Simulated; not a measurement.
## Geometry relaxation, with input and output: TiO2 (part 2 of 2)

TiO2 (12 atoms in the cell); DFT LDA, scalar-relativistic, plane waves, PAW; cutoff 420 eV, 6×6×6 k-mesh, Gaussian smearing of 0.02 eV. The structure derives from a Materials Project entry. The run did not end well. It belongs to a series of runs on one base structure; here: biaxial strain in the a-b plane, c and atoms relaxed: -2.0 %.

Geometry of the input (Å; fractional positions):
```
5.1823  0.0000  0.0000
0.0000  5.1822  0.0000
-2.5896  0.0000  4.7850
Ti 0.5000  0.3750  0.2500
Ti 0.5000  0.6250  0.7500
Ti 0.0000  0.8750  0.2500
Ti -0.0000  0.1250  0.7500
O  0.2058  0.8750  0.6616
O  0.7942  0.1250  0.3384
O  0.7942  0.8750  0.8384
O  0.2058  0.1250  0.1616
O  0.7058  0.3750  0.6616
O  0.2942  0.6250  0.3384
O  0.2942  0.3750  0.8384
O  0.7058  0.6250  0.1616
```

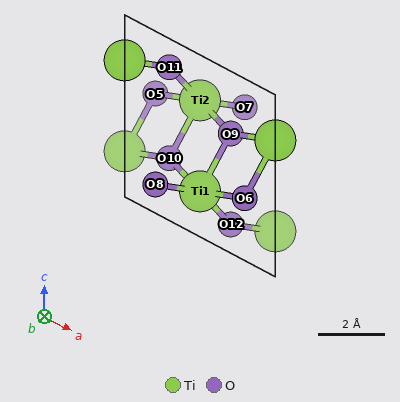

**Figure 1.** The geometry at step 3 of the log (ball-and-stick view of the cell of the calculation, along the b axis; atoms are numbered from 1 in the order of the input).

**Output, continued**
```
relax step   6: F+E_penalty+E_count = -14260.83331040 eV  Δ(F+E_penalty+E_count) = +1.129e-3 eV  max|allowed force component| = 5.246e-4 eV/Å  Δτ_max = 0.0019 Å  P = +3.845 GPa  Ω = 131.252 Å³  energy of the carried Pulay correction = -1.459e-3 eV  fix = [a, b, gamma]  reactions: a +5.755, b +5.757 GPa  (5 SCF iters, dr2 threshold 4.65e-7 eV, accepted)
Crystal: 12 atoms, lattice volume = 131.262 Å³
iter 1 solved again at ethr=7.87e-10 eV; its pass at ethr=3.10e-3 eV (dr2=7.56e-7 eV) is discarded
SCF iter   1: F=—  HF=-14260.833252 eV  |F-HF|=—  |Δ(HF+E_count)|=         —  Δρ=2.37e-5  dr2=7.33e-7  ethr=7.87e-10  ⟨swp⟩=2.1  Hψ=20705  notcnv=0
preconditioner: auto → Resta (q_TF=auto, 2.590 Å⁻¹)  ε∞=7.8  [insulator: Δε(μ)=2.330 eV  Ē_g=9.907 eV  σ=0.020 eV  W_gap=1.00  n_scr=38 (ndim 8)  ℏωp=25.9 eV  f_vac=0.089  D(μ)=0.00/eV (n_scr^D=0)  ε∞_Penn≈7.8]
SCF iter   2: F=—  HF=-14260.833252 eV  |F-HF|=—  |Δ(HF+E_count)|=   1.25e-7  Δρ=1.27e-5  dr2=2.73e-7  ethr=7.64e-10  ⟨swp⟩=2.0  Hψ=7183  notcnv=0
SCF iter   3: F=—  HF=-14260.833252 eV  |F-HF|=—  |Δ(HF+E_count)|=   3.24e-8  Δρ=7.47e-6  dr2=1.03e-7  ethr=2.84e-10  ⟨swp⟩=2.0  Hψ=5904  notcnv=0
SCF iter   4: F=—  HF=-14260.833252 eV  |F-HF|=—  |Δ(HF+E_count)|=   1.38e-8  Δρ=1.76e-6  dr2=5.89e-9  ethr=1.08e-10  ⟨swp⟩=2.0  Hψ=6756  notcnv=0
SCF iter   5: F=-14260.833252 eV  HF=-14260.833252 eV  |F-HF|=7.28e-11  |Δ(HF+E_count)|=  6.77e-10  Δρ=4.83e-7  dr2=2.24e-10  ethr=1.35e-12  ⟨swp⟩=4.2  Hψ=15169  notcnv=0
SCF 7 converged in 5 iterations: F = -14260.833252 eV  dr2 = 2.24e-10
relax step   7: F+E_penalty+E_count = -14260.83325227 eV  Δ(F+E_penalty+E_count) = +5.813e-5 eV  max|allowed force component| = 3.937e-4 eV/Å  Δτ_max = 0.0000 Å  P = +3.827 GPa  Ω = 131.262 Å³  energy of the carried Pulay correction = -1.518e-3 eV  fix = [a, b, gamma]  reactions: a +5.742, b +5.744 GPa  (5 SCF iters, dr2 threshold 1.30e-9 eV, accepted)
iter 1 solved again at ethr=9.01e-9 eV; its pass at ethr=3.10e-3 eV (dr2=8.65e-6 eV) is discarded
SCF iter   1: F=—  HF=-14260.834597 eV  |F-HF|=—  |Δ(HF+E_count)|=         —  Δρ=2.31e-5  dr2=9.72e-8  ethr=9.01e-9  ⟨swp⟩=4.5  Hψ=33132  notcnv=0
SCF iter   2: F=—  HF=-14260.834597 eV  |F-HF|=—  |Δ(HF+E_count)|=   8.86e-9  Δρ=1.14e-5  dr2=3.12e-8  ethr=1.01e-10  ⟨swp⟩=2.0  Hψ=7344  notcnv=0
SCF iter   3: F=—  HF=-14260.834597 eV  |F-HF|=—  |Δ(HF+E_count)|=   9.16e-9  Δρ=4.92e-6  dr2=7.24e-9  ethr=3.25e-11  ⟨swp⟩=2.0  Hψ=6420  notcnv=0
SCF iter   4: F=—  HF=-14260.834597 eV  |F-HF|=—  |Δ(HF+E_count)|=   1.15e-9  Δρ=5.17e-7  dr2=1.52e-10  ethr=7.54e-12  ⟨swp⟩=2.0  Hψ=6556  notcnv=0
SCF iter   5: F=—  HF=-14260.834597 eV  |F-HF|=—  |Δ(HF+E_count)|=  1.46e-11  Δρ=8.18e-8  dr2=1.39e-11  ethr=1.00e-12  ⟨swp⟩=1.0  Hψ=4800  notcnv=0
```

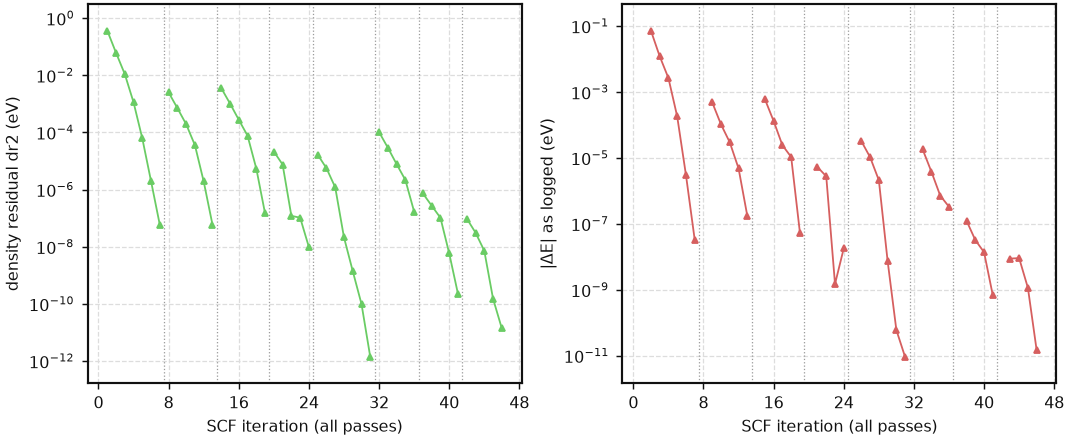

**Figure 2.** Convergence of the self-consistent field: density residual dr2 and size of the energy change against the SCF iteration. Dotted lines part the SCF passes that the log prints in full.

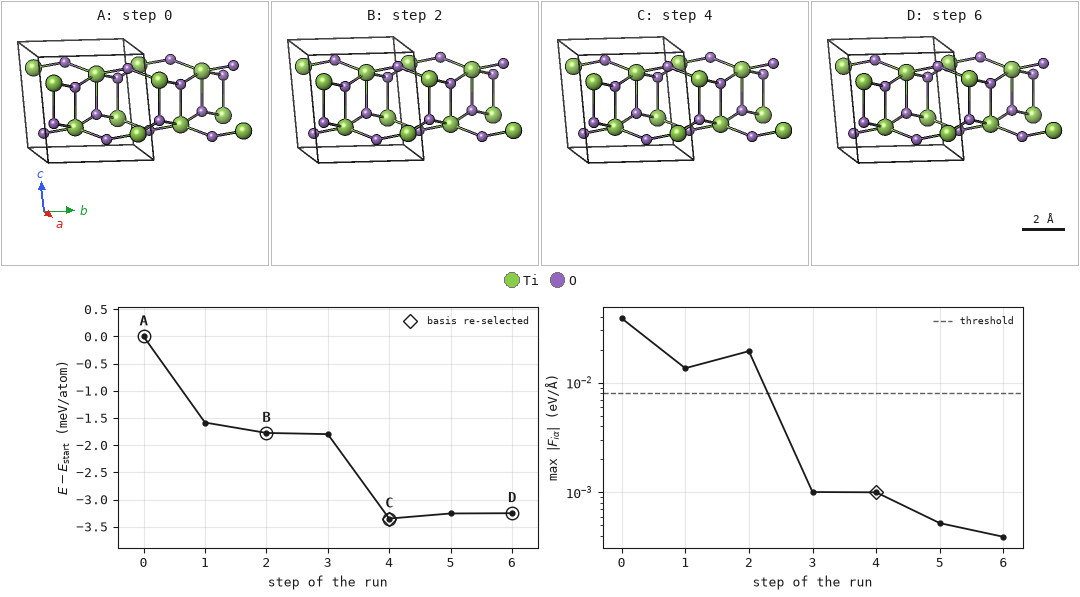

**Figure 3.** Frames of the relaxation (ball-and-stick view of the cell of the calculation, repeated 1 × 2 × 1, seen slightly off an axis) above the curves, on which the letters mark them (the first geometry is step 0 here and step 1 in the log).

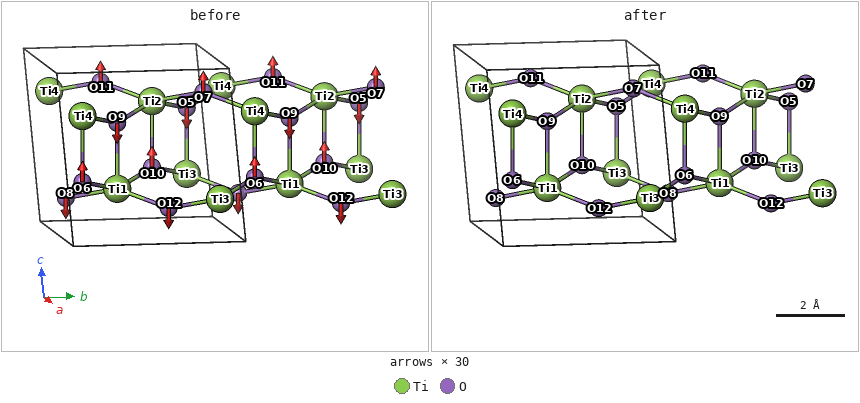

**Figure 4.** Before (left) and after (right) the relaxation, at one scale (ball-and-stick view of the cell of the calculation, repeated 1 × 2 × 1, seen slightly off an axis). The red arrows give the displacements (without the part carried along by the change of the cell), magnified 30 times. The run was cut off at its time limit before it had confirmed the relaxation, so the last structure need not be the relaxed one. The largest moves relative to the cell, 0.022 Å, are those of 8 atoms (O5, O6, O7, O8 and others). Ti stays in place. The volume changes by +2.1 %, with a = b stay at 5.182 Å, c 5.441 → 5.532 Å (+1.7 %), β 118.4° → 117.9°. Among the contacts that change: Ti1–O11 1.970 → 1.990 Å, Ti1–O10 1.880 → 1.887 Å. The space group stays I4_1/amd (No. 141). After 5 geometry steps the energy has fallen by 3.3 meV per atom. Largest force component: 0.039 eV/Å at the start, 0.00039 eV/Å at the end. Pressure: 8.28 GPa at the start and 3.83 GPa at the end. 1 further SCF at an unchanged geometry re-selected the plane-wave basis for the new cell. (Atoms are counted from 1 in the order of the input.)

**Trajectory as extended XYZ (Å, eV, eV/Å), 7 frames, from step=1 to step=7**
```
12
Lattice="5.1823 0.0000 0.0000 0.0000 5.1822 0.0000 -2.5896 0.0000 4.7850" Properties=species:S:1:pos:R:3:forces:R:3 step=1 energy=-14260.79422 pressure_GPa=8.28
Ti    1.9438    1.9433    1.1963    0.0000  -0.0015   0.0000
Ti    0.6489    3.2389    3.5888    0.0000   0.0015   0.0000
Ti   -0.6474    4.5344    1.1963    0.0000  -0.0015   0.0000
Ti   -1.9422    0.6478    3.5888    0.0000   0.0015   0.0000
O    -0.6467    4.5346    3.1658   -0.0005   0.0011   0.0386
O     3.2394    0.6477    1.6192    0.0005  -0.0011  -0.0386
O     1.9446    4.5346    4.0117    0.0005   0.0011  -0.0386
O     0.6481    0.6477    0.7733   -0.0005  -0.0011   0.0386
O     1.9445    1.9435    3.1658   -0.0005   0.0011   0.0386
O     0.6482    3.2388    1.6192    0.0005  -0.0011  -0.0386
O    -0.6466    1.9435    4.0117    0.0005   0.0011  -0.0386
O     3.2393    3.2388    0.7733   -0.0005  -0.0011   0.0386
12
Lattice="5.1823 0.0000 -0.0006 0.0000 5.1822 0.0000 -2.5902 0.0000 4.8279" Properties=species:S:1:pos:R:3:forces:R:3 step=2 energy=-14260.81322 pressure_GPa=6.28
Ti    1.9436    1.9432    1.2067    0.0000  -0.0005   0.0000
Ti    0.6485    3.2390    3.6206    0.0000   0.0005   0.0000
Ti   -0.6476    4.5343    1.2070    0.0000  -0.0005   0.0000
Ti   -1.9427    0.6479    3.6209    0.0000   0.0005   0.0000
O    -0.6471    4.5347    3.1854    0.0014  -0.0013   0.0135
O     3.2392    0.6476    1.6418   -0.0014   0.0013  -0.0135
O     1.9441    4.5347    4.0558   -0.0014  -0.0013  -0.0135
O     0.6480    0.6476    0.7715    0.0014   0.0013   0.0135
O     1.9440    1.9435    3.1851    0.0014  -0.0013   0.0135
O     0.6481    3.2387    1.6421   -0.0014   0.0013  -0.0135
O    -0.6471    1.9435    4.0561   -0.0014  -0.0013  -0.0135
O     3.2392    3.2387    0.7712    0.0014   0.0013   0.0135
12
Lattice="5.1823 0.0000 -0.0005 0.0000 5.1822 0.0000 -2.5901 0.0000 4.8798" Properties=species:S:1:pos:R:3:forces:R:3 step=3 energy=-14260.81552 pressure_GPa=3.98
Ti    1.9436    1.9433    1.2197    0.0000  -0.0002   0.0000
Ti    0.6486    3.2389    3.6596    0.0000   0.0002   0.0000
Ti   -0.6475    4.5344    1.2199    0.0000  -0.0002   0.0000
Ti   -1.9426    0.6478    3.6598    0.0000   0.0002   0.0000
O    -0.6470    4.5345    3.2075   -0.0008   0.0008   0.0194
O     3.2392    0.6477    1.6718    0.0008  -0.0008  -0.0194
O     1.9442    4.5345    4.1116    0.0008   0.0008  -0.0194
O     0.6481    0.6477    0.7677   -0.0008  -0.0008   0.0194
O     1.9442    1.9434    3.2073   -0.0008   0.0008   0.0194
O     0.6481    3.2388    1.6720    0.0008  -0.0008  -0.0194
O    -0.6470    1.9434    4.1119    0.0008   0.0008  -0.0194
O     3.2392    3.2388    0.7674   -0.0008  -0.0008   0.0194
12
Lattice="5.1823 0.0000 -0.0008 0.0000 5.1822 0.0000 -2.5904 0.0000 4.8789" Properties=species:S:1:pos:R:3:forces:R:3 step=4 energy=-14260.81579 pressure_GPa=3.98
Ti    1.9436    1.9432    1.2193    0.0000   0.0000   0.0000
Ti    0.6484    3.2390    3.6588    0.0000   0.0000   0.0000
Ti   -0.6476    4.5343    1.2197    0.0000   0.0000   0.0000
Ti   -1.9428    0.6479    3.6592    0.0000   0.0000   0.0000
O    -0.6472    4.5346    3.2083    0.0010  -0.0010  -0.0001
O     3.2392    0.6476    1.6698   -0.0010   0.0010   0.0001
O     1.9440    4.5346    4.1093   -0.0010  -0.0010   0.0001
O     0.6480    0.6476    0.7689    0.0010   0.0010  -0.0001
O     1.9440    1.9435    3.2079    0.0010  -0.0010  -0.0001
O     0.6480    3.2387    1.6702   -0.0010   0.0010   0.0001
O    -0.6472    1.9435    4.1097   -0.0010  -0.0010   0.0001
O     3.2391    3.2387    0.7685    0.0010   0.0010  -0.0001
12
Lattice="5.1823 0.0000 -0.0008 0.0000 5.1822 0.0000 -2.5904 0.0000 4.8789" Properties=species:S:1:pos:R:3:forces:R:3 step=5 energy=-14260.83444 pressure_GPa=4.21
Ti    1.9436    1.9432    1.2193    0.0000   0.0001   0.0000
Ti    0.6484    3.2390    3.6588    0.0000  -0.0001   0.0000
Ti   -0.6476    4.5343    1.2197    0.0000   0.0001   0.0000
Ti   -1.9428    0.6479    3.6592    0.0000  -0.0001   0.0000
O    -0.6472    4.5346    3.2083    0.0010  -0.0010  -0.0002
O     3.2392    0.6476    1.6698   -0.0010   0.0010   0.0002
O     1.9440    4.5346    4.1093   -0.0010  -0.0010   0.0002
O     0.6480    0.6476    0.7689    0.0010   0.0010  -0.0002
O     1.9440    1.9435    3.2079    0.0010  -0.0010  -0.0002
O     0.6480    3.2387    1.6702   -0.0010   0.0010   0.0002
O    -0.6472    1.9435    4.1097   -0.0010  -0.0010   0.0002
O     3.2391    3.2387    0.7685    0.0010   0.0010  -0.0002
12
Lattice="5.1823 0.0000 -0.0006 0.0000 5.1822 0.0000 -2.5902 0.0000 4.8876" Properties=species:S:1:pos:R:3:forces:R:3 step=6 energy=-14260.83331 pressure_GPa=3.84
Ti    1.9436    1.9433    1.2216    0.0000   0.0000   0.0000
Ti    0.6485    3.2389    3.6654    0.0000   0.0000   0.0000
Ti   -0.6476    4.5344    1.2219    0.0000   0.0000   0.0000
Ti   -1.9427    0.6478    3.6657    0.0000   0.0000   0.0000
O    -0.6471    4.5345    3.2121   -0.0004   0.0004   0.0005
O     3.2392    0.6477    1.6749    0.0004  -0.0004  -0.0005
O     1.9441    4.5345    4.1187    0.0004   0.0004  -0.0005
O     0.6480    0.6477    0.7683   -0.0004  -0.0004   0.0005
O     1.9441    1.9434    3.2118   -0.0004   0.0004   0.0005
O     0.6480    3.2388    1.6752    0.0004  -0.0004  -0.0005
O    -0.6471    1.9434    4.1190    0.0004   0.0004  -0.0005
O     3.2392    3.2388    0.7680   -0.0004  -0.0004   0.0005
12
Lattice="5.1823 0.0000 -0.0008 0.0000 5.1822 0.0000 -2.5904 0.0000 4.8880" Properties=species:S:1:pos:R:3:forces:R:3 step=7 energy=-14260.83325 pressure_GPa=3.83
Ti    1.9436    1.9433    1.2216    0.0000   0.0001   0.0000
Ti    0.6484    3.2389    3.6656    0.0000  -0.0001   0.0000
Ti   -0.6476    4.5344    1.2220    0.0000   0.0001   0.0000
Ti   -1.9428    0.6478    3.6660    0.0000  -0.0001   0.0000
O    -0.6472    4.5345    3.2123    0.0001  -0.0002  -0.0004
O     3.2392    0.6477    1.6749   -0.0001   0.0002   0.0004
O     1.9440    4.5345    4.1189   -0.0001  -0.0002   0.0004
O     0.6480    0.6477    0.7683    0.0001   0.0002  -0.0004
O     1.9439    1.9434    3.2119    0.0001  -0.0002  -0.0004
O     0.6480    3.2388    1.6753   -0.0001   0.0002   0.0004
O    -0.6472    1.9434    4.1193   -0.0001  -0.0002   0.0004
O     3.2391    3.2388    0.7679    0.0001   0.0002  -0.0004
```

**Outcome**

```csv
quantity,value
outcome,stopped at the time limit
space group (tolerance 0.01 Å),I4₁/amd (141)
final cell,"a = 5.182 Å, b = 5.182 Å, c = 5.532 Å, α = 90.00°, β = 117.93°, γ = 90.00°"
wall time,8.9 min
peak memory,0.7 GiB
```

**Diagnosis**

The run was cut off by its time limit, so the output is incomplete.

Hardware used: one thread of Intel Xeon at 2.5 GHz (Skylake/Cascade Lake). The host was shared with other jobs. The program was a development build.
